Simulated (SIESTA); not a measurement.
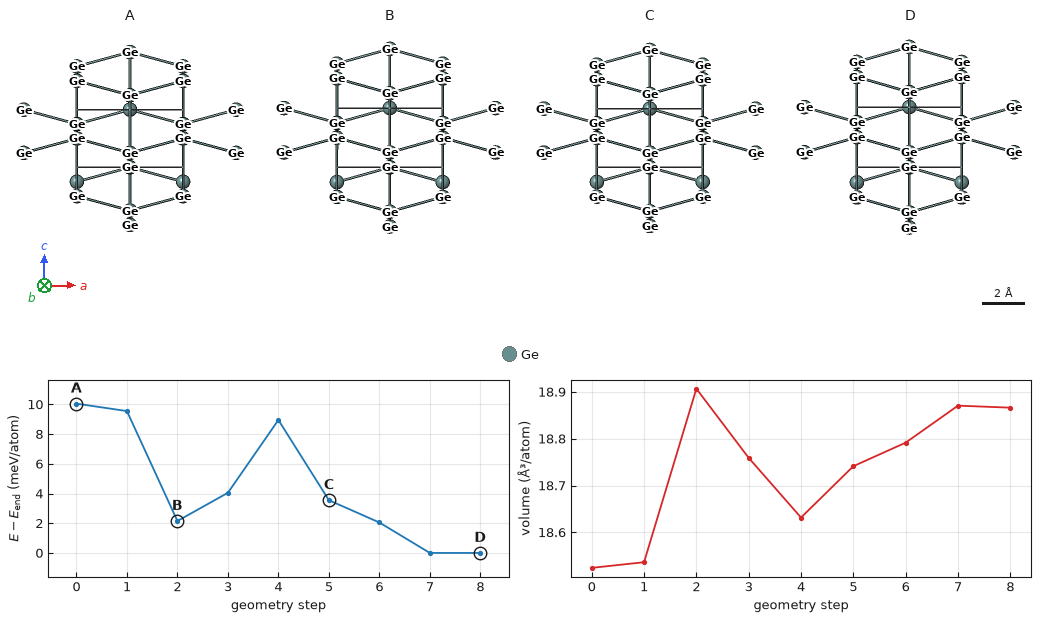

Frames of a relaxation of crystalline Ge (set up in I4_1/amd), marked on the history of the run. The picture is a ball-and-stick view of the conventional cell (2 times the calculation's cell), seen along the b axis. Lengths and directions refer to the drawn axes.

The run lets cell and atoms move.

The calculation used SIESTA, Kohn-Sham DFT of a periodic cell, PBEsol, PseudoDojo 0.4 standard, converted to PSML.

Input file:
```
SystemName                      Ge
SystemLabel                     Ge
NumberOfSpecies                 1
NumberOfAtoms                   2
%block ChemicalSpeciesLabel
  1  32 Ge
%endblock ChemicalSpeciesLabel

LatticeConstant                 1.0 Ang
%block LatticeVectors
    -2.5744897190     2.5744897190     1.3974126432
     2.5744897190    -2.5744897190     1.3974126432
     2.5744897190     2.5744897190    -1.3974126432
%endblock LatticeVectors
AtomicCoordinatesFormat         Fractional
%block AtomicCoordinatesAndAtomicSpecies
     0.5000000000     0.5000000000     0.0000000000  1  Ge
     0.2500000000     0.7500000000     0.5000000000  1  Ge
%endblock AtomicCoordinatesAndAtomicSpecies

%block kgrid.MonkhorstPack
    8   0   0  0.0
    0   8   0  0.0
    0   0   8  0.0
%endblock kgrid.MonkhorstPack
XC.Functional                   GGA
XC.Authors                      PBEsol
PAO.BasisSize                   DZP
PAO.EnergyShift                 0.003 Ry
Mesh.Cutoff                     1200 Ry
OccupationFunction              FD
ElectronicTemperature           0.05 eV
MaxSCFIterations                120
SCF.MustConverge                false
SCF.Mixer.Method                Pulay
SCF.Mixer.Weight                0.25
SCF.Mixer.History               8
SCF.DM.Tolerance                5.0e-05
SCF.H.Tolerance                 1.0e-03 eV
WriteForces                     true
Charge.Mulliken                 end
MD.TypeOfRun                    Broyden
MD.Steps                        40
MD.MaxForceTol                  0.01 eV/Ang
MD.MaxDispl                     0.1 Ang
WriteCoorStep                   true
AtomCoorFormatOut               Fractional
MD.VariableCell                 true
MD.MaxStressTol                 0.05 GPa
%block PAO.Basis
  Ge 4
  n=4 0 2
    5.960 0.000
  n=4 1 2
    8.130 0.000
  n=3 2 2
    3.189 0.000
  n=4 2 1
    8.130
%endblock PAO.Basis
```

Run as
```bash
siesta < Ge.fdf > Ge.out 2>&1
```

Q: What happens along the run?

A: The run was cut off at its time limit before it had confirmed the relaxation, so the last structure need not be the relaxed one. No atom moves by more than 0.005 Å relative to the cell. Cell: a = b 5.149 → 5.084 Å (−1.3 %), c 2.795 → 2.919 Å (+4.5 %). Volume +1.8 %. Some distances before and after: Ge–Ge 2.795 → 2.919 Å, Ge–Ge 2.668 → 2.645 Å. The space group stays I4_1/amd (No. 141). After 8 geometry steps the energy has fallen by 10.1 meV per atom. Pressure: 1.15 GPa at the start and −0.02 GPa at the end. From step 0 to 2: volume +2.1 %, energy −7.9 meV per atom. From step 2 to 5: volume −0.9 %, energy +1.4 meV per atom. From step 5 to 8: volume +0.7 %, energy −3.6 meV per atom.

The PBEsol cell relaxation behind this (2 atoms in its input) was stopped at its time limit after 28 min of wall time on one thread of Arm Neoverse V1. The host was shared with other jobs, which can slow a run.
